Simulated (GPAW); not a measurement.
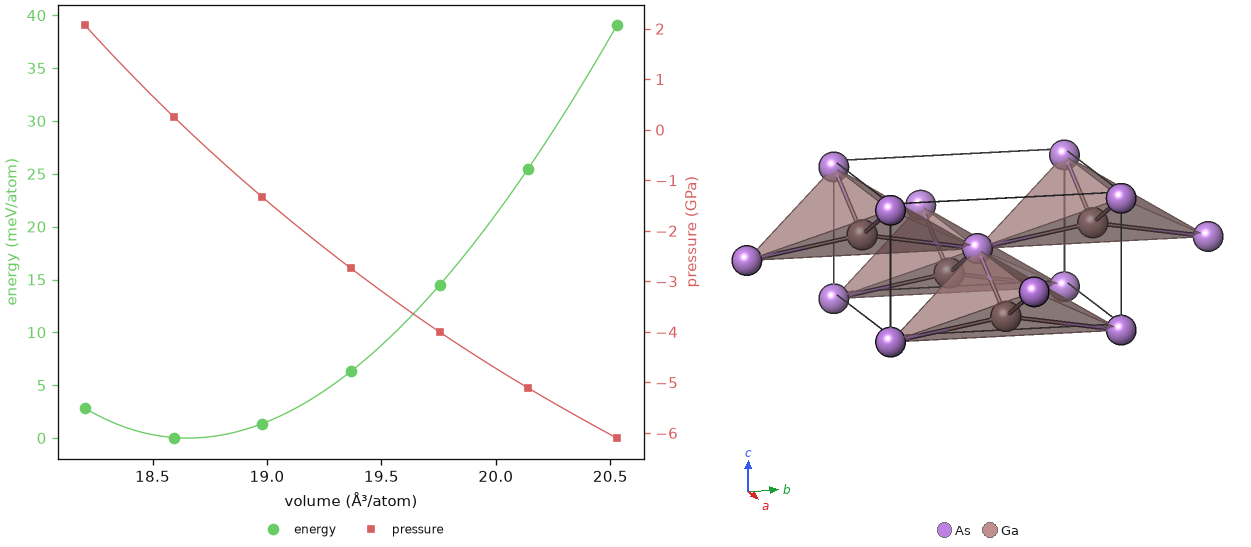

How it was computed, with GPAW 26.7.0: PAW DFT in plane waves, on a grid or in atomic orbitals, no spin polarisation; energies at scaled volumes of the given cell, shape and fractions fixed, counted from the fit's minimum, third-order Birch-Murnaghan fit. Level: r2SCAN.

k mesh 8×8×8; occupations Fermi–Dirac; smearing width 0.05 eV; potentials GPAW PAW data sets (gpaw data 1.2.1); wave cutoff 600 eV; program settings basis pw.

Cell as given: a = 3.908 Å, b = 3.908 Å, c = 3.908 Å, α = 101.29°, β = 95.33°, γ = 135.34°; 2 atoms.

Energy and pressure against volume for GaAs, space group Imm2 (No. 44). The conventional cell is drawn beside the plot.

A third-order Birch–Murnaghan fit gives V0 = 18.65 Å³/atom, B0 = 79.9 GPa and B′ = 4.8. The energy is 2.83 meV/atom at volume 18.20 Å³/atom and 39.06 meV/atom at 20.53 Å³/atom; the lowest computed point is at volume 18.59 Å³/atom (0.05 meV/atom), and no other minimum shows. The pressure falls from 2.07 GPa at volume 18.20 Å³/atom to −6.10 GPa at 20.53 Å³/atom, and changes sign near 18.66 Å³/atom.

Note: the fit and the printed pressures don't fully agree, or the minimum lies near the end of the range; shape and atomic fractions are frozen while scaling, which makes layered, chain and framework solids too stiff.

Time and hardware: a run of the r2SCAN equation of state behind this (2 atoms in its input) needed 8.3 min (wall time) on one thread of Intel Xeon 6975P-C (Granite Rapids). The host was shared, so the time is rough.
